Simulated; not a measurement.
## Run report: NiCl$_{2}$, single-point calculation (part 2 of 2)

Continued. System: NiCl$_{2}$ (3 atoms in the cell). Method: DFT PBE, scalar-relativistic, plane waves, PAW, spin-polarised; cutoff 420 eV, 6×6×6 k-mesh, Gaussian smearing of 0.05 eV, collinear spins. The structure derives from an entry of the Crystallography Open Database. It belongs to a series of runs on one base structure; here: random orbitals: random, high filling.

Geometry of the input (Å; fractional positions):
```
1.7415  1.0055  5.8000
-1.7415  1.0055  5.8000
0.0000  -2.0109  5.8000
Ni 0.0000  0.0000  0.0000
Cl 0.2551  0.2551  0.2551
Cl 0.7449  0.7449  0.7449
```

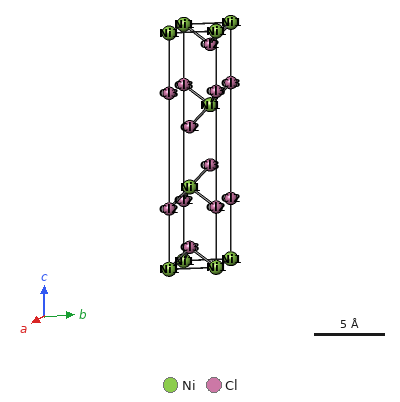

*The structure as given in the input (ball-and-stick view of the cell 3 times as large as that of the calculation, set on its symmetry axes, seen slightly off an axis; atoms are numbered from 1 in the order of the input).*

**The program's output, continued**
```
SCF iter   1: F=—  HF=-7999.080719 eV  |F-HF|=—  |Δ(HF+E_count)|=         —  Δρ=9.21e-2 (↑5.42e-2 ↓9.21e-2)  dr2=7.97e0  dr2_m=7.91e-1  M=2.000 μB ∫|m|=2.004 μB  β_m=0.30  ethr=3.10e-3  ⟨swp⟩=5.6  Hψ=21383  notcnv=0
preconditioner: auto → none  [insulator: Δε(μ)=1.208 eV  Ē_g=14.980 eV  σ=0.050 eV  W_gap=1.00  n_scr=16 (ndim 8)  ℏωp=23.3 eV  f_vac=0.075  D(μ)=0.00/eV (n_scr^D=0)  ε∞_Penn≈3.4]
SCF iter   2: F=—  HF=-7997.283080 eV  |F-HF|=—  |Δ(HF+E_count)|=    1.80e0  Δρ=5.76e-2 (↑1.15e-2 ↓5.76e-2)  dr2=4.55e-1  dr2_m=4.78e-1  M=2.000 μB ∫|m|=2.020 μB  β_m=1.00  ethr=3.10e-3  ⟨swp⟩=3.8  Hψ=12214  notcnv=0  defer=196
SCF iter   3: F=—  HF=-7997.177289 eV  |F-HF|=—  |Δ(HF+E_count)|=   1.06e-1  Δρ=2.02e-2 (↑2.02e-2 ↓1.99e-2)  dr2=1.83e-1  dr2_m=1.03e-3  M=2.000 μB ∫|m|=2.028 μB  β_m=1.00  ethr=1.42e-3  ⟨swp⟩=3.4  Hψ=9197  notcnv=0  defer=196
SCF iter   4: F=—  HF=-7997.312384 eV  |F-HF|=—  |Δ(HF+E_count)|=   1.35e-1  Δρ=3.86e-3 (↑3.86e-3 ↓3.44e-3)  dr2=7.14e-3  dr2_m=5.49e-4  M=2.000 μB ∫|m|=2.030 μB  β_m=0.30  ethr=5.72e-4  ⟨swp⟩=2.6  Hψ=7870  notcnv=0  defer=196
Mixer restart at iter 4: flushing history
spin-set hold released at iteration 4 (site moments contracting): the magnetisation degrees of freedom join the quasi-Newton model from the next iteration; the mixer history was flushed
SCF iter   5: F=—  HF=-7997.403774 eV  |F-HF|=—  |Δ(HF+E_count)|=   9.14e-2  Δρ=2.66e-3 (↑2.66e-3 ↓2.30e-3)  dr2=2.43e-3  dr2_m=2.96e-4  M=2.000 μB ∫|m|=2.030 μB  β_m=0.64  ethr=2.23e-5  ⟨swp⟩=2.6  Hψ=8478  notcnv=0  defer=196
SCF iter   6: F=—  HF=-7997.495529 eV  |F-HF|=—  |Δ(HF+E_count)|=   9.18e-2  Δρ=9.65e-4 (↑9.44e-4 ↓9.65e-4)  dr2=5.59e-3  dr2_m=9.90e-6  M=2.000 μB ∫|m|=2.029 μB  β_m=0.50  ethr=7.60e-6  ⟨swp⟩=2.6  Hψ=9352  notcnv=0  defer=196
SCF iter   7: F=—  HF=-7997.493979 eV  |F-HF|=—  |Δ(HF+E_count)|=   1.55e-3  Δρ=2.45e-4 (↑2.45e-4 ↓1.21e-4)  dr2=2.44e-5  dr2_m=9.40e-6  M=2.000 μB ∫|m|=2.029 μB  β_m=0.55  ethr=7.60e-6  ⟨swp⟩=2.1  Hψ=7805  notcnv=0  defer=196
SCF iter   8: F=—  HF=-7997.493984 eV  |F-HF|=—  |Δ(HF+E_count)|=   4.85e-6  Δρ=6.81e-5 (↑6.81e-5 ↓6.21e-5)  dr2=5.03e-7  dr2_m=1.87e-6  M=2.000 μB ∫|m|=2.029 μB  β_m=0.65  ethr=7.62e-8  ⟨swp⟩=2.0  Hψ=7796  notcnv=0  defer=196
SCF iter   9: F=—  HF=-7997.493986 eV  |F-HF|=—  |Δ(HF+E_count)|=   2.41e-6  Δρ=4.19e-5 (↑4.19e-5 ↓1.70e-5)  dr2=9.84e-7  dr2_m=1.67e-7  M=2.000 μB ∫|m|=2.029 μB  β_m=0.57  ethr=1.57e-9  ⟨swp⟩=2.0  Hψ=8101  notcnv=0  defer=196
SCF iter  10: F=—  HF=-7997.493986 eV  |F-HF|=—  |Δ(HF+E_count)|=   2.87e-7  Δρ=6.15e-6 (↑4.37e-6 ↓6.15e-6)  dr2=5.65e-9  dr2_m=1.34e-8  M=2.000 μB ∫|m|=2.029 μB  β_m=0.73  ethr=1.57e-9  ⟨swp⟩=2.0  Hψ=8092  notcnv=0  defer=196
SCF iter  11: F=—  HF=-7997.493986 eV  |F-HF|=—  |Δ(HF+E_count)|=   1.07e-8  Δρ=1.51e-6 (↑1.11e-6 ↓1.51e-6)  dr2=2.46e-9  dr2_m=4.09e-10  M=2.000 μB ∫|m|=2.029 μB  β_m=0.70  ethr=1.77e-11  ⟨swp⟩=2.2  Hψ=8358  notcnv=0  defer=196
SCF iter  12: F=—  HF=-7997.493986 eV  |F-HF|=—  |Δ(HF+E_count)|=  5.01e-10  Δρ=2.97e-7 (↑2.64e-7 ↓2.97e-7)  dr2=7.28e-11  dr2_m=2.41e-11  M=2.000 μB ∫|m|=2.029 μB  β_m=0.71  ethr=7.70e-12  ⟨swp⟩=2.0  Hψ=6931  notcnv=0  defer=196
SCF iter  13: F=—  HF=-7997.493986 eV  |F-HF|=—  |Δ(HF+E_count)|=  1.36e-11  Δρ=1.23e-7 (↑8.56e-8 ↓1.23e-7)  dr2=6.08e-12  dr2_m=4.48e-12  M=2.000 μB ∫|m|=2.029 μB  β_m=0.71  ethr=1.00e-12  ⟨swp⟩=1.9  Hψ=6735  notcnv=0  defer=196
Mixer restart at iter 13: flushing history
SCF iter  14: F=—  HF=-8000.898266 eV  |F-HF|=—  |Δ(HF+E_count)|=         —  Δρ=1.51e-1 (↑1.15e-2 ↓1.51e-1)  dr2=1.05e1  dr2_m=3.41e0  M=1.604 μB ∫|m|=1.617 μB  β_m=0.71  ethr=1.00e-12  ⟨swp⟩=9.3  Hψ=29993  notcnv=0  defer=196
SCF iter  15: F=—  HF=-8021.223350 eV  |F-HF|=—  |Δ(HF+E_count)|=    2.03e1  Δρ=3.72e-1 (↑3.54e-1 ↓3.72e-1)  dr2=2.99e2  dr2_m=1.26e-1  M=1.934 μB ∫|m|=1.984 μB  β_m=0.00  ethr=1.00e-12  ⟨swp⟩=13.9  Hψ=55837  notcnv=0  defer=115  recentre
SCF iter  16: F=—  HF=-8000.900223 eV  |F-HF|=—  |Δ(HF+E_count)|=    2.03e1  Δρ=1.51e-1 (↑1.13e-2 ↓1.51e-1)  dr2=1.05e1  dr2_m=3.40e0  M=1.605 μB ∫|m|=1.618 μB  β_m=0.00  ethr=1.00e-12  ⟨swp⟩=11.0  Hψ=45185  notcnv=0  defer=164
SCF iter  17: F=—  HF=-8000.868220 eV  |F-HF|=—  |Δ(HF+E_count)|=   3.20e-2  Δρ=1.49e-1 (↑1.13e-2 ↓1.49e-1)  dr2=1.02e1  dr2_m=3.33e0  M=1.621 μB ∫|m|=1.634 μB  β_m=0.00  ethr=1.00e-12  ⟨swp⟩=6.0  Hψ=23446  notcnv=0  defer=113
SCF iter  18: F=—  HF=-8000.856002 eV  |F-HF|=—  |Δ(HF+E_count)|=   1.22e-2  Δρ=1.48e-1 (↑1.17e-2 ↓1.48e-1)  dr2=9.88e0  dr2_m=3.27e0  M=1.635 μB ∫|m|=1.647 μB  β_m=0.00  ethr=1.00e-12  ⟨swp⟩=6.9  Hψ=24617  notcnv=0  defer=113
SCF iter  19: F=—  HF=-8000.663486 eV  |F-HF|=—  |Δ(HF+E_count)|=   1.93e-1  Δρ=1.38e-1 (↑1.19e-2 ↓1.38e-1)  dr2=7.85e0  dr2_m=2.90e0  M=1.723 μB ∫|m|=1.735 μB  β_m=0.00  ethr=1.00e-12  ⟨swp⟩=7.5  Hψ=26201  notcnv=0  defer=113
SCF iter  20: F=—  HF=-8000.435320 eV  |F-HF|=—  |Δ(HF+E_count)|=   2.28e-1  Δρ=1.22e-1 (↑1.39e-2 ↓1.22e-1)  dr2=5.22e0  dr2_m=2.36e0  M=1.860 μB ∫|m|=1.872 μB  β_m=0.01  ethr=1.00e-12  ⟨swp⟩=7.7  Hψ=28382  notcnv=0  defer=118
SCF iter  21: F=—  HF=-8000.123039 eV  |F-HF|=—  |Δ(HF+E_count)|=   3.12e-1  Δρ=1.04e-1 (↑1.89e-2 ↓1.04e-1)  dr2=2.12e0  dr2_m=1.78e0  M=1.987 μB ∫|m|=2.000 μB  β_m=0.01  ethr=1.00e-12  ⟨swp⟩=7.7  Hψ=30090  notcnv=0  defer=142
SCF iter  22: F=—  HF=-8000.057377 eV  |F-HF|=—  |Δ(HF+E_count)|=   6.57e-2  Δρ=8.38e-2 (↑2.42e-2 ↓8.38e-2)  dr2=8.48e-1  dr2_m=1.20e0  M=2.000 μB ∫|m|=2.019 μB  β_m=0.00  ethr=1.00e-12  ⟨swp⟩=8.1  Hψ=29079  notcnv=0  defer=141
SCF iter  23: F=—  HF=-8000.010171 eV  |F-HF|=—  |Δ(HF+E_count)|=   4.72e-2  Δρ=7.05e-2 (↑2.81e-2 ↓7.05e-2)  dr2=5.76e-1  dr2_m=8.98e-1  M=2.000 μB ∫|m|=2.022 μB  β_m=0.00  ethr=1.00e-12  ⟨swp⟩=8.0  Hψ=30563  notcnv=0  defer=180
SCF iter  24: F=—  HF=-8000.184351 eV  |F-HF|=—  |Δ(HF+E_count)|=   1.74e-1  Δρ=5.71e-2 (↑3.11e-2 ↓5.71e-2)  dr2=7.11e-1  dr2_m=5.59e-1  M=2.000 μB ∫|m|=2.029 μB  β_m=0.01  ethr=1.00e-12  ⟨swp⟩=8.1  Hψ=28529  notcnv=0  defer=180
SCF iter  25: F=—  HF=-8000.868777 eV  |F-HF|=—  |Δ(HF+E_count)|=   6.84e-1  Δρ=3.72e-2 (↑2.45e-2 ↓3.72e-2)  dr2=1.05e0  dr2_m=8.04e-2  M=2.000 μB ∫|m|=2.063 μB  β_m=0.03  ethr=1.00e-12  ⟨swp⟩=8.3  Hψ=32036  notcnv=0  defer=184
SCF iter  26: F=—  HF=-8000.723996 eV  |F-HF|=—  |Δ(HF+E_count)|=   1.45e-1  Δρ=2.58e-2 (↑1.78e-2 ↓2.58e-2)  dr2=4.76e-1  dr2_m=5.29e-2  M=2.000 μB ∫|m|=2.059 μB  β_m=0.12  ethr=1.00e-12  ⟨swp⟩=7.8  Hψ=28242  notcnv=0  defer=184
SCF iter  27: F=—  HF=-8000.578026 eV  |F-HF|=—  |Δ(HF+E_count)|=   1.46e-1  Δρ=2.01e-2 (↑6.02e-3 ↓2.01e-2)  dr2=2.65e-1  dr2_m=5.21e-2  M=2.000 μB ∫|m|=2.051 μB  β_m=0.24  ethr=1.00e-12  ⟨swp⟩=8.4  Hψ=31018  notcnv=0  defer=191
SCF iter  28: F=—  HF=-8000.559904 eV  |F-HF|=—  |Δ(HF+E_count)|=   1.81e-2  Δρ=1.04e-2 (↑4.12e-3 ↓1.04e-2)  dr2=1.56e-2  dr2_m=1.93e-2  M=2.000 μB ∫|m|=2.058 μB  β_m=0.61  ethr=1.00e-12  ⟨swp⟩=8.0  Hψ=29584  notcnv=0  defer=191
SCF iter  29: F=—  HF=-8000.575386 eV  |F-HF|=—  |Δ(HF+E_count)|=   1.55e-2  Δρ=3.88e-3 (↑1.78e-3 ↓3.88e-3)  dr2=7.26e-3  dr2_m=2.80e-3  M=2.000 μB ∫|m|=2.060 μB  β_m=0.63  ethr=1.00e-12  ⟨swp⟩=7.0  Hψ=26477  notcnv=0  defer=193
SCF iter  30: F=—  HF=-8000.576162 eV  |F-HF|=—  |Δ(HF+E_count)|=   7.77e-4  Δρ=1.73e-3 (↑7.43e-4 ↓1.73e-3)  dr2=1.63e-3  dr2_m=6.58e-4  M=2.000 μB ∫|m|=2.059 μB  β_m=0.66  ethr=1.00e-12  ⟨swp⟩=7.0  Hψ=25357  notcnv=0  defer=193
SCF iter  31: F=—  HF=-8000.576334 eV  |F-HF|=—  |Δ(HF+E_count)|=   1.72e-4  Δρ=5.28e-4 (↑8.88e-5 ↓5.28e-4)  dr2=5.22e-5  dr2_m=4.24e-5  M=2.000 μB ∫|m|=2.058 μB  β_m=0.82  ethr=1.00e-12  ⟨swp⟩=6.9  Hψ=22599  notcnv=0  defer=193
SCF iter  32: F=—  HF=-8000.576410 eV  |F-HF|=—  |Δ(HF+E_count)|=   7.63e-5  Δρ=2.54e-4 (↑2.82e-5 ↓2.54e-4)  dr2=2.42e-5  dr2_m=1.02e-5  M=2.000 μB ∫|m|=2.057 μB  β_m=0.91  ethr=1.00e-12  ⟨swp⟩=5.4  Hψ=18206  notcnv=0  defer=193
SCF iter  33: F=—  HF=-8000.576413 eV  |F-HF|=—  |Δ(HF+E_count)|=   2.55e-6  Δρ=6.22e-5 (↑1.40e-5 ↓6.22e-5)  dr2=2.56e-6  dr2_m=4.49e-7  M=2.000 μB ∫|m|=2.057 μB  β_m=0.95  ethr=1.00e-12  ⟨swp⟩=4.6  Hψ=15767  notcnv=0  defer=193
SCF iter  34: F=—  HF=-8000.576413 eV  |F-HF|=—  |Δ(HF+E_count)|=   1.84e-7  Δρ=9.58e-6 (↑6.24e-6 ↓9.58e-6)  dr2=1.04e-7  dr2_m=8.86e-9  M=2.000 μB ∫|m|=2.057 μB  β_m=0.83  ethr=1.00e-12  ⟨swp⟩=4.0  Hψ=14009  notcnv=0  defer=193
SCF iter  35: F=-8000.576413 eV  HF=-8000.576413 eV  |F-HF|=2.04e-8  |Δ(HF+E_count)|=   2.52e-8  Δρ=4.62e-6 (↑2.02e-6 ↓4.62e-6)  dr2=2.17e-8  dr2_m=1.46e-9  M=2.000 μB ∫|m|=2.057 μB  ethr=1.00e-12  ⟨swp⟩=11.9  Hψ=35077  notcnv=0
WARN: hamiltonian.hubbard: on 1 of 2 specified blocks the occupation matrix of this SCF's result fails the test of the specified filling. At site 0 ↓ (sites count from 0 in the list of atoms of the cell that this SCF solves) the least filled combination of the orbitals specified full has occupation 0.293, and the fullest combination of the orbitals specified empty has occupation 0.975; the filling counts as kept where the first is at least 0.75 and exceeds the second by more than 0.25. The state of this SCF's result may not hold the specified filling, though these bounds can also misjudge a state that does. This warning does not say which state is lower in energy, or whether the specified filling is a self-consistent state at all; see hamiltonian.hubbard.sites[].starting_ns, Limitations, and scf.initial_density.shell_occupations in the input reference
SCF 1 converged in 35 iterations: F = -8000.576413 eV  dr2 = 2.17e-8
  greatest PAW one-centre occupation: 1.002 electrons in one spin orbital (limit 2), on the Ni atom at site 0 (counted from 0), in its partial waves of l = 1
SCF converged after 35 iterations
Magnetization: 2.0000 μB (17.0000 up, 15.0000 down)
Absolute magnetization: 2.0565 μB (∫|ρ↑−ρ↓|, with the PAW one-centre terms)
Spin contamination: 0.0028 ħ² per cell (⟨S²⟩ above its minimum at these occupations)
Per-site moments (μB) at R_I (Å): [(1.488777774867165, 1.0016869816962934), (0.2100805276325427, 1.0016869816962934), (0.21008052763254284, 1.0016869816962939)]
Free energy (F): -8000.576413 eV
Harris-Foulkes:  -8000.576413 eV  (|F-HF|=2.04e-8)
Internal energy: -8000.576413 eV  (E = F + TS)
E sigma→0 (E₀):  -8000.576413 eV
Fermi energy:    5.710296 eV
--- Per-component energies (eV) ---
  E_band       = -526.212744
  E_kinetic    = 597.836000
  E_local      = -6252.591262  (includes V_loc(G=0)·N_el)
  E_nonlocal   = 699.961753
  E_hartree    = 2651.471011
  E_xc         = -295.602016
  E_vxc        = -348.801386  (∫ρ·V_xc dr)
  E_paw        = -2952.455214  (= ΣΔE_a)
  E_vpaw       = -525.572899  (= ΣTr[D̂ρ^β])
  E_aug_tail   = 0.000706  (compensation charges beyond the density's cutoff)
  E_ewald      = -2449.197390
  E_smearing   = -0.000000  (= −TS)
  E_closure    = -0.000000  (closes the sum)
  Σ components = -8000.576413   (vs F -8000.576413, Δ=0.00e0)
--- Specified on-site occupations, and those of the state reported ---
  electrons in the specified blocks: 7.8000 specified, 8.5016 found
  site 0 (l=d) ↓: largest change of an orbital's occupation 0.9597; electrons 2.9500 specified, 3.5218 found; spectral distance 0.3703
  site 0 (l=d) ↑: largest change of an orbital's occupation 0.0264; electrons 4.8500 specified, 4.9798 found; spectral distance 0.0581
--- Forces (eV/Å), atoms counted from 1 ---
  atom   1  Ni     0.00000000     0.00000000     0.00000000
  atom   2  Cl     0.00000064    -0.00001096     0.49565781
  atom   3  Cl    -0.00000064     0.00001096    -0.49565781
  max |Σ_I F_I| component: 0.00e0 eV/Å
--- Stress (GPa, compression-positive) ---
       -0.702734      -0.000057      -0.000025
       -0.000000      -0.702821       0.000107
       -0.000033      -0.000056      -1.511570
  P = ⅓ Tr σ = -0.9724 GPa (-9.724 kbar)
--- Band table (eV; the first three rows and the last of 224) ---
  k-point 0 ↑: bands = ["-98.6897", "-59.0730", "-59.0650", "-59.0650", "-10.4222", "-9.4559", "-0.0391", "1.2496", "1.2496", "3.3497", "3.3497", "3.6883", "3.6883", "3.7641", "3.7752", "5.0539", "5.0540", "9.6658", "11.3895", "14.3727", "14.3727"]
  k-point 1 ↑: bands = ["-98.6897", "-59.0730", "-59.0656", "-59.0651", "-10.2316", "-9.3950", "0.2326", "1.0789", "1.2812", "2.3235", "2.9516", "3.4903", "3.5659", "3.9430", "3.9847", "4.6491", "4.8959", "10.6685", "12.3471", "13.4077", "14.9578"]
  k-point 2 ↑: bands = ["-98.6896", "-59.0728", "-59.0667", "-59.0654", "-9.7806", "-9.2987", "0.4250", "0.8577", "1.2276", "1.3143", "2.6128", "2.6359", "3.4052", "3.8142", "3.9771", "4.5812", "4.8243", "11.0865", "12.5092", "14.4299", "14.8721"]
  k-point 111 ↓: bands = ["-96.8044", "-57.2302", "-57.2302", "-57.2272", "-10.0192", "-9.3962", "0.9787", "2.4190", "2.4190", "2.7150", "3.8572", "3.8572", "4.3774", "4.3774", "4.6517", "6.6970", "6.6970", "11.1820", "11.6471", "14.8262", "14.8262"]
Occupation matrices written to [file]
--- Löwdin populations: 3 sites ---
  site symbol       q [e]    m [muB]
     0     Ni     17.0700     1.4318
     1     Cl      7.3812     0.2880
     2     Cl      7.3812     0.2880
  spilling = 0.005236 (of n_electrons = 32.000000)
--- Occupation matrices: 1 shell (run DFT+U table (all-electron-ortho-atomic); ε = 2.00e-2, provisional) ---
  Ni0 d_3D: site group D3d (-3m)
  Ni0 d_3D up     Tr n = 4.9798  λ = 0.995 0.995 0.996 0.996 0.996  [5× z2 0.20 (T2g 0.60) Eg(0.80)]
  Ni0 d_3D dn     Tr n = 3.5218  λ = 0.281 0.281 0.986 0.986 0.987  [2× yz 0.34 (Eg 1.00) Eg(1.00) | 3× z2 0.33 (T2g 1.00) Eg(0.67)]
  specified occupation → Ni0 d_3D up: matrix, ‖Δ‖_F = 0.0581, Tr Δ = -0.1298, displaced = 0.0649, d_λ = 0.0581; orbital distance = 0.0000
  specified occupation → Ni0 d_3D dn: matrix, ‖Δ‖_F = 1.3852, Tr Δ = -0.5718, displaced = 1.3257, d_λ = 0.3703; orbital distance = 1.6303
  Tr n, λ and their labels are of the run-group-symmetrised matrices; stabiliser: 12 of 24 elements of G0×{1,Θ} (closed), max defect 3.8e-5 at τ = 4.2e-3
```

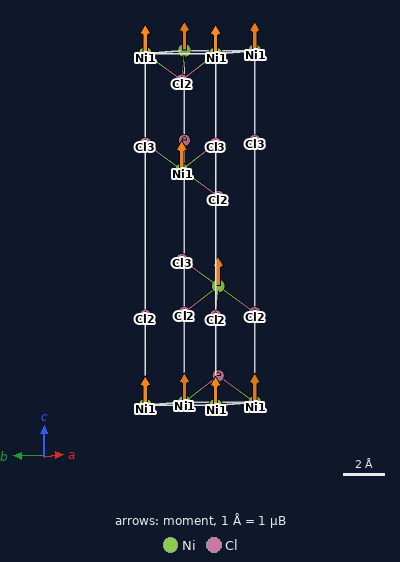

*Magnetic moments of the sites as orange arrows (ball-and-stick view of the cell 3 times as large as that of the calculation, set on its symmetry axes, seen at an oblique angle; atoms are numbered from 1 in the order of the input); small moments hardly show. The run is collinear, so the axis drawn is arbitrary.*

Site moments: Ni1 (1.49 μB); Cl2, Cl3 (0.21 μB). They are counted near the atoms and needn't add up to the moment of the cell.

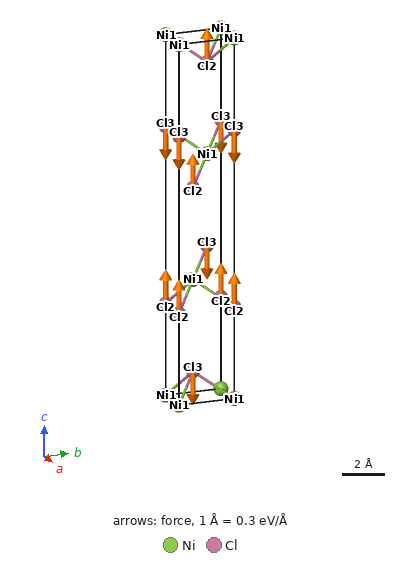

*Forces on the atoms as orange arrows (ball-and-stick view of the cell 3 times as large as that of the calculation, set on its symmetry axes, seen slightly off an axis; atoms are numbered from 1 in the order of the input).*

The largest act on Cl2, Cl3 (0.50 eV/Å). The geometry is not a stationary point of this energy.

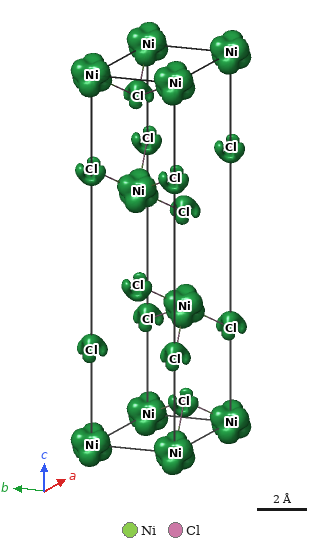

*Isosurfaces of the spin density at +0.08 (green) and −0.08 e/Å³ (red), seen at an oblique angle. Sticks mark near contacts. The outline is the cell set on symmetry axes.*

The cell of the calculation (3 atoms) carries 2.0 μB net. Only one sign reaches the isovalue. In a PAW calculation such maps are meaningful between the atoms, not at the nuclei.

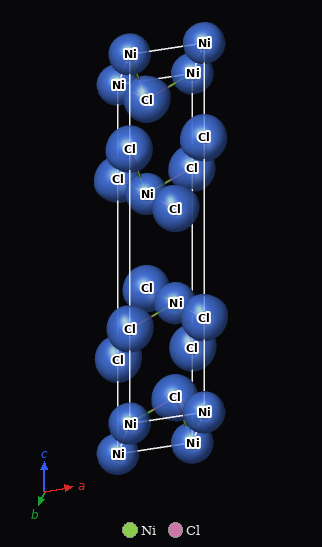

*Isosurface of the valence charge density (pseudo) at 0.5 e/Å³ (blue), seen at an oblique angle. Sticks mark near contacts. The outline is the cell set on symmetry axes.*

At this value the density breaks into separate islands; it holds about 80 % of the electrons treated as valence (semicore included). It is pinched off along the Ni–Cl (2.43 Å) contacts. On the grid the lowest density along these lines, outside the cores, is 0.36 e/Å³ (Ni–Cl, 2.43 Å).

**Summary**

```tsv
quantity	value
outcome	converged
space group (tolerance 0.01 Å)	R-3m (166)
electrons treated	32
free energy	−8000.5764 eV
Fermi energy	5.710 eV
gap on the k-point mesh	1.18 eV
net moment of the cell	2.00 μB
integrated absolute moment	2.06 μB
pressure	−0.97 GPa
largest force (length of the vector)	0.496 eV/Å
wall time	50 s (CPU time 97 s)
peak memory	0.56 GiB
```

**Remarks**

Warnings of the run: the typed occupations were not kept; the occupation matrices lower the symmetry.

Hardware used: 2 threads of Arm Neoverse V1. The host was shared with other jobs. The program was a development build.
